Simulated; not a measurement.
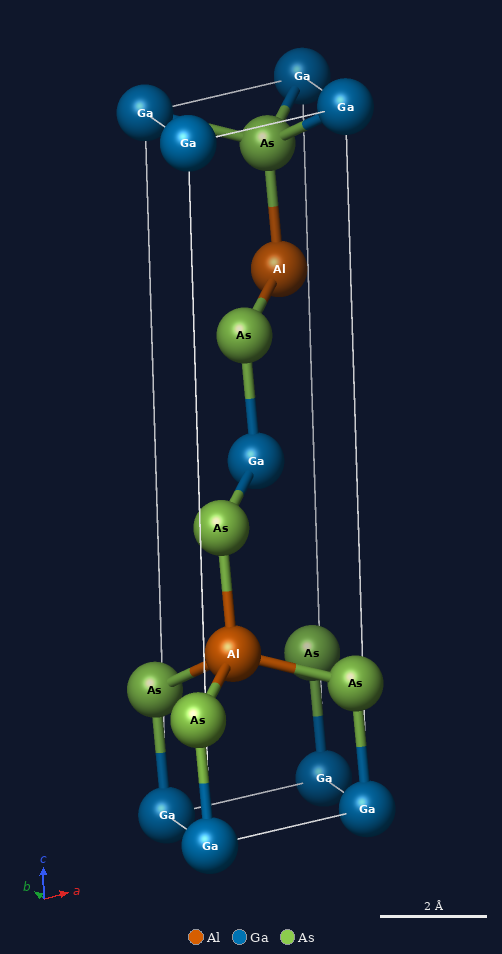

This ball-and-stick model is shown slightly off an axis. The outline marks the unit cell.

The lattice constants are a = 4.01 Å, b = 4.01 Å, c = 13.29 Å, α = 81.33°, β = 81.33°, γ = 60.00°.

Bonds are drawn for Al–As up to 3.07 Å, As–Ga up to 3.07 Å (cut-off distances).

Which compound is drawn?

Answer. AlGaAs$_{2}$. The cell holds 2 Al, 2 Ga, 4 As, counting shared atoms by their share.

To which atoms is each Al bonded?

Answer. Each Al has four As in a tetrahedral arrangement at about 2.4 to 2.5 Å.

How far does the bonding extend?

Answer. The bonds build a three-dimensional framework.

Provenance: a structure listed in the Materials Project. The cell was then strained or its atoms displaced on purpose. It went into a calculation with the program.

Time and hardware: the PBEsol single point behind this (8 atoms in its input) took 87 s of wall time on 2 threads of Arm Neoverse V2, with a peak memory of 1.2 GiB. The host was shared, so the time is rough. The program was a development build.
